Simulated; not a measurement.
**Mending a single-point calculation on TaN**

System: TaN (Fm-3m, 2 atoms in the cell).
Method of run A: DFT, PBE, all-electron LAPW, scalar-relativistic.

The structure derives from an entry of the Crystallography Open Database. Text and figures count atoms from 1; the logs count them from 0 in places.

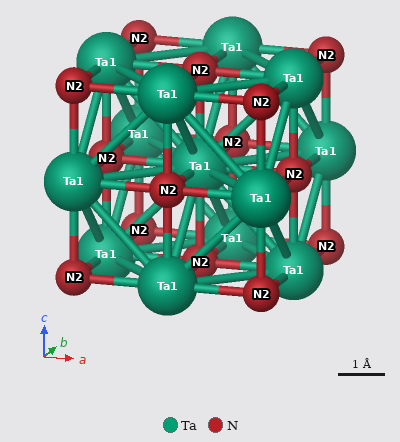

Fig. 1: The structure (ball-and-stick view of the cell 4 times as large as that of the calculation, set on its symmetry axes, seen slightly off an axis; atoms are numbered from 1 in the order of the input).

## Input, run A
```yaml
crystal:
  lattice:
    - [0.0, 2.179, 2.179]
    - [2.179, 0.0, 2.179]
    - [2.179, 2.179, 0.0]
  atoms:
    - { symbol: Ta, position: [0.5, 0.5, 0.5] }
    - { symbol: "N", position: [0.0, 0.0, 0.0] }
kpoints:
  mp_grid: { grid: [9, 9, 9] }
scf:
  occupations: { method: fermi_dirac, width: 0.02 }
hamiltonian:
  xc: pbe
  pseudopotentials:
    kind: all_electron
    lapw: { basis_error: 0.0005, muffin_tin_radii: { Ta: 1.22, "N": 1.22 } }
output:
  forces: true
  stress: true
  eigenvalues: true
```

Hardware: 1 CPU thread, shared host.

## Output (run A)
```
Error: `kind: all_electron` solves this crystal on LAPW (the input types lapw, or this build lists no dataset of some species for it), and no LAPW basis is found for it: the given muffin-tin radii of N and Ta, or the smallest supported ones, add up to 2.440 Å, and 2.179 Å are free between these atoms; give smaller radii, or leave one out; where each species has a listed dataset, leave lapw and dirac_shells out and run without spin–orbit coupling, or set another kind (and leave the keys of all_electron out)
```

What went wrong, and how is the input to be mended?

The program refused the input: “`kind: all_electron` solves this crystal on LAPW (the input types lapw, or this build lists no dataset of some species for it), and no LAPW basis is found for it: the given muffin-tin radii of N and Ta, or the smallest supported ones, add up to 2.440 Å, and 2.179 Å are free between these atoms; give smaller radii, or leave one out …”

A run of the same system that converges differs from this input as follows (lines with − go, lines with + come):
```diff
-    lapw: { basis_error: 0.0005, muffin_tin_radii: { Ta: 1.22, "N": 1.22 } }
+    lapw: { basis_error: 0.0005, muffin_tin_radii: { Ta: 0.654, "N": 0.654 } }
```

## Output, shortened to warnings, some set-up lines, iterations and results (run B)
```
Basis set: ecut = 1878.5472095228536 eV, 3839 PW (Γ), exchange–correlation at level 2
Symmetry: 48 space group operations
k-points: 35 of 729
Initial density: superposition of atomic densities (chi_scale 0.1, normalization cell, long waves kept (reshape's long-wave potential 0.00 eV rms))
[...]
SCF iter   1: F=—  HF=-426062.650308 eV  |F-HF|=—  |Δ(HF+E_count)|=         —  Δρ=1.55e-1  dr2=6.11e0  ethr=8.99e-3  ⟨swp⟩=2.0  Hψ=8811  notcnv=0
SCF iter   2: F=—  HF=-426061.732817 eV  |F-HF|=—  |Δ(HF+E_count)|=   9.17e-1  Δρ=1.18e-1  dr2=2.84e0  ethr=8.99e-3  ⟨swp⟩=3.0  Hψ=4217  notcnv=0
SCF iter   3: F=—  HF=-426060.865440 eV  |F-HF|=—  |Δ(HF+E_count)|=   8.67e-1  Δρ=1.83e-2  dr2=3.91e-2  ethr=5.75e-5  ⟨swp⟩=2.0  Hψ=7175  notcnv=0  defer=1
SCF iter   4: F=—  HF=-426060.862996 eV  |F-HF|=—  |Δ(HF+E_count)|=         —  Δρ=7.27e-3  dr2=8.04e-3  ethr=5.74e-5  ⟨swp⟩=3.0  Hψ=4288  notcnv=0
SCF iter   5: F=—  HF=-426060.858504 eV  |F-HF|=—  |Δ(HF+E_count)|=   4.49e-3  Δρ=3.19e-3  dr2=2.93e-3  ethr=1.18e-5  ⟨swp⟩=3.0  Hψ=4233  notcnv=0
SCF iter   6: F=—  HF=-426060.857559 eV  |F-HF|=—  |Δ(HF+E_count)|=   9.45e-4  Δρ=5.09e-4  dr2=4.31e-5  ethr=4.31e-6  ⟨swp⟩=3.0  Hψ=4226  notcnv=0
SCF iter   7: F=—  HF=-426060.857540 eV  |F-HF|=—  |Δ(HF+E_count)|=   1.91e-5  Δρ=7.14e-5  dr2=2.97e-7  ethr=6.34e-8  ⟨swp⟩=3.0  Hψ=3983  notcnv=0
SCF iter   8: F=-426060.857540 eV  HF=-426060.857540 eV  |F-HF|=1.16e-9  |Δ(HF+E_count)|=   2.20e-7  Δρ=6.20e-6  dr2=2.29e-9  ethr=4.37e-10  ⟨swp⟩=3.0  Hψ=4032  notcnv=0
SCF 1 converged in 8 iterations: F = -426060.857540 eV  dr2 = 2.29e-9
SCF converged after 8 iterations
Free energy (F): -426060.857540 eV
Harris-Foulkes:  -426060.857540 eV  (|F-HF|=1.16e-9)
Internal energy: -426060.856472 eV  (E = F + TS)
E sigma→0 (E₀):  -426060.857006 eV
Entropy (-TS):   -0.001068 eV (-0.534 meV/atom)
Fermi energy:    27.681244 eV
--- Per-component energies (eV) ---
  E_band       = -35773.830081
  E_kinetic    = 475427.216383
  E_xc         = -8813.715639
  E_electrostatic = -892674.357216  (all electrons and nuclei)
  E_smearing   = -0.001068  (= −TS)
  E_closure    = 0.000000  (closes the sum)
  E_atoms      = -426041.112071  (free atoms, spherical and without spin; not in F)
  Σ components = -426060.857540   (vs F -426060.857540, Δ=0.00e0)
  Basis errors (estimates in eV, not in F): energy 1.5e-4 per atom: plane waves 1.3e-4 (8.0e-5 summed), levels above the bands 3.5e-277, relativity 8.1e-7, radial functions 2.0e-5, core shells 6.7e-8; eigenvalues (radial functions only) 8.9e-6; not estimated: angular momenta, meshes, grids; target …
--- Forces (eV/Å), atoms counted from 1 ---
  atom   1  Ta     0.00000000    -0.00000000    -0.00000000
  atom   2  N     -0.00000000    -0.00000000    -0.00000000
  max |Σ_I F_I| component: 7.63e-30 eV/Å
--- Stress (GPa, compression-positive) ---
       14.514821      -0.000000       0.000000
       -0.000000      14.514821      -0.000000
        0.000000      -0.000000      14.514821
  P = ⅓ Tr σ = 14.5148 GPa (145.148 kbar)
```

## The two runs side by side

```csv
quantity,run A,run B
outcome,refused,converged
free energy per atom (eV),–,−213030.4288
pressure (GPa),–,14.51
volume per atom (Å³),–,10.35
largest force (eV/Å),–,0.000
SCF iterations,–,8
irreducible k-points,–,35
plane waves at Γ,–,3839
```

Notes on run B: Spin–orbit coupling is left out, which matters for Ta. The cell is under a pressure of 14.5 GPa at this level, so it is not at its volume of zero pressure.
